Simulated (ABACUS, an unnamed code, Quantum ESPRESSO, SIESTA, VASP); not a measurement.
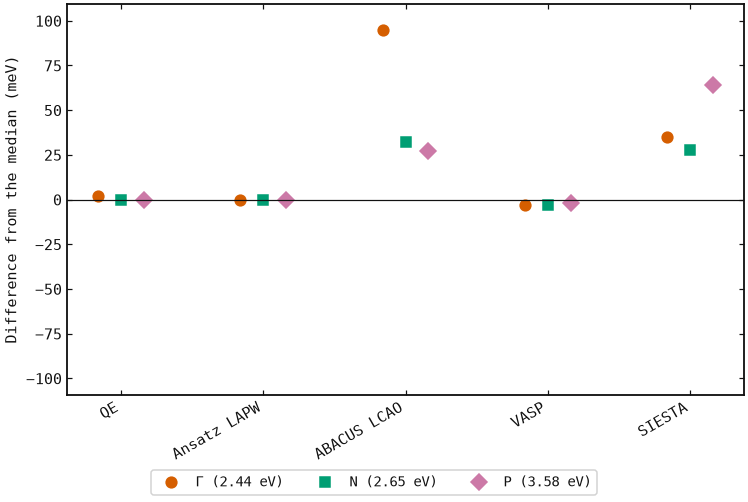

Direct gap at each named k point, for Li$_{4}$NH, space group I4_1/a, 12 atoms in the primitive cell; a = 4.877 Å, c = 9.877 Å (tetragonal axes). Five programs ran PBE (no spin polarisation, no spin-orbit coupling) on the same cell and 8×8×8 k mesh. The plot shows each result less the median of the plane-wave and all-electron runs, which the legend gives. In reduced coordinates of the cell that was run, N is (0, 0.5, 0) and P is (0.25, 0.25, 0.25). The smallest gap over all k points computed is less than these values: 2.07 eV in Quantum ESPRESSO, from the valence top at a point off the named ones to the conduction bottom at Γ.

Question: How well do the programs agree?

Answer: The plane-wave and all-electron programs (Quantum ESPRESSO, VASP and unnamed-code LAPW) agree within 6 meV at these points. SIESTA departs by up to +64 meV (at P) and ABACUS LCAO departs by up to +95 meV (at Γ). At a point that isn't plotted the departure is larger: +465 meV for ABACUS LCAO at Z.

| program | kind | valence electrons | Γ (eV) | N (eV) | P (eV) |
| --- | --- | --- | --- | --- | --- |
| Quantum ESPRESSO | plane waves | 36 | 2.442 | 2.653 | 3.580 |
| unnamed-code LAPW | all-electron | – | 2.440 | 2.653 | 3.580 |
| ABACUS LCAO | local basis | 36 | 2.535 | 2.685 | 3.607 |
| VASP | plane waves | 36 | 2.437 | 2.650 | 3.578 |
| SIESTA | local basis | 36 | 2.475 | 2.681 | 3.644 |

Settings. SSSP 1.3 efficiency PBE, 816 eV cutoff, Fermi-Dirac smearing of 0.05 eV (Quantum ESPRESSO 7.5). all-electron LAPW, Fermi-Dirac smearing of 0.05 eV (unnamed code). PseudoDojo NC SR 0.4.1 PBE standard, DZP LCAO (the cutoffs set its grid) basis, Fermi-Dirac smearing of 0.05 eV (ABACUS). VASP PAW PBE potentials, release 64 (N, Li_sv, H), 520 eV cutoff, Fermi-Dirac smearing of 0.05 eV (VASP 6.6.1). PseudoDojo 0.4 standard (PBE files), Fermi-Dirac smearing of 0.05 eV (SIESTA).

LDA, GGA and most meta-GGA functionals understate gaps. SIESTA and ABACUS LCAO: the basis of atomic orbitals isn't converged, which shifts gaps and empty levels. ABACUS LCAO: the atomic orbitals were generated for these runs and aren't a published set.

Run times:

- VASP: started by `mpirun -np 1 vasp_std > vasp.out`.
- unnamed code: 23 s of wall time on 8 threads of an Intel Xeon at 2.5 GHz (Skylake/Cascade Lake), started by `dft run input.yaml --threads 8 --pin off --max-ram 24576MiB --backend cpu --events-out ev --progress --plain --runs-dir out`.
- SIESTA: started by `siesta < Li4HN.fdf > Li4HN.out 2>&1`.
- ABACUS: started by `OMP_NUM_THREADS=1 mpirun -np 4 abacus > log`.

Each run was timed once on a shared host, so it is rough. A run may also have computed things that aren't shown. The unnamed code was a development build.
